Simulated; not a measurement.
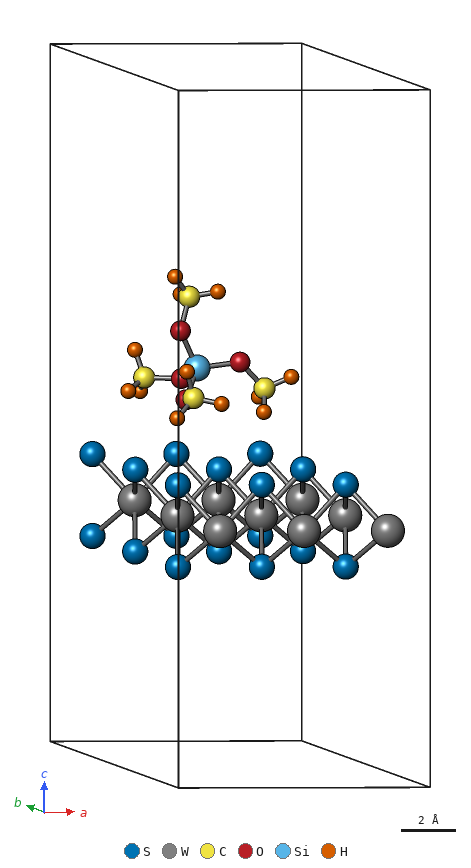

Structure drawing (ball-and-stick), viewed from the side at a slight tilt. Atoms at the boundary of the simulation cell (the box) are drawn once for each face, edge or corner they touch. Finite groups of bonded atoms are drawn whole.

SiH$_{12}$W$_{9}$C$_{4}$S$_{18}$O$_{4}$, a = 9.47 Å, b = 9.47 Å, c = 26.88 Å, α = 90.00°, β = 90.00°, γ = 120.00°.

Setup: unnamed code, DFT PBE+D3(BJ), scalar-relativistic, plane waves, PAW; an energy cutoff of 420 eV, k-mesh 2×2×1, Gaussian smearing of 0.05 eV, no spin polarisation.

Is it a metal or an insulator at this level of theory?

A semiconductor at this level, with a gap of 1.93 eV on the k-mesh (the true edges may lie between mesh points, so the gap can be somewhat smaller).

It goes back to a structure based on an entry of the Crystallography Open Database, from which, or from its relaxed cell, a slab was cut and an adsorbate added. Earlier steps of the study, as a rule a relaxation of our own, may have changed the cell and positions, so they can lie some per cent off the listed ones. The program was used for an electronic-structure calculation on it.

The PBE+D3(BJ) single point behind this (48 atoms in its input) took 25 s of wall time on 4 threads of Intel Xeon 6975P-C (Granite Rapids), with a peak memory of 7.2 GiB. Command: `dft run input.yaml --threads 4 --pin off --max-ram 10240MiB --backend cpu --events-out ev --progress --plain --runs-dir out`. The host was shared, so the time is rough. The program was a development build.
